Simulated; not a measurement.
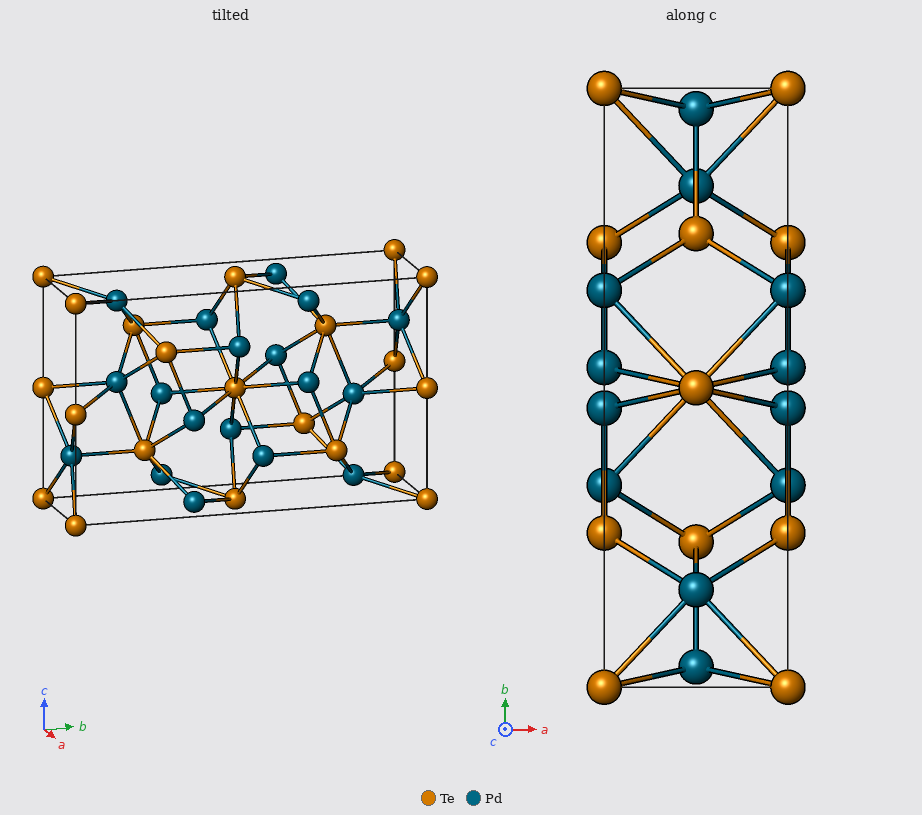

A ball-and-stick rendering, viewed slightly off an axis and along the c axis. One conventional unit cell is framed, with atoms on its boundary repeated. Cell: a = 3.93 Å, b = 12.82 Å, c = 8.01 Å, α = 90.00°, β = 90.00°, γ = 90.00°.

The structure comes from a structure listed in the Materials Project. Earlier steps of the study may have refined or changed the cell and positions. It went into a calculation with the program.

State composition, symmetry and coordination.

Answer. It has the composition Te₂Pd₃. Space group Cmcm (No. 63), lattice base-centred orthorhombic. Cell content 8 Te, 12 Pd; Z = 4. Around each Pd lie five Te at about 2.7 to 2.9 Å. Te takes two kinds of site: 4a with eight Pd in a distorted cubic arrangement at about 2.8 to 2.9 Å; 4c with seven Pd at about 2.7 Å. Some metal-metal contacts may not be counted. The bonds build a three-dimensional framework.

Setup: DFT PBE, scalar-relativistic, plane waves, PAW; plane waves to 420 eV, k-points about 0.17 Å⁻¹ apart, Gaussian smearing of 0.1 eV, no spin polarisation.

Predict the gap.

Answer. No gap: in this calculation bands cross the Fermi level.

How are the electrons shared out in a Bader analysis?

Answer. Te +0.17 to +0.26 e; Pd -0.14 e.

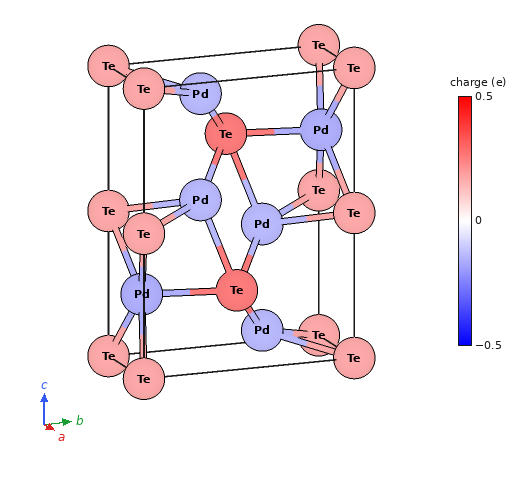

The atoms coloured by those charges. The run's cell of 10 atoms is drawn in a reduced setting, so axes and origin can differ from the first picture.

Has the structure come to rest?

Answer. Yes. All forces vanish to within 0.01 eV/Å. The pressure is 0.0 GPa, close to zero.

Time and hardware: a run of the PBE single point behind this (10 atoms in its input) took 3.4 min of wall time on 4 threads of Intel Xeon Platinum 8259CL (Skylake/Cascade Lake), with a peak memory of 3.2 GiB. Launch command: `dft run input.yaml --threads 4 --pin off --max-ram 8192MiB --backend cpu --events-out ev --progress --plain --runs-dir out`. The host was shared with other jobs. The program was a development build.
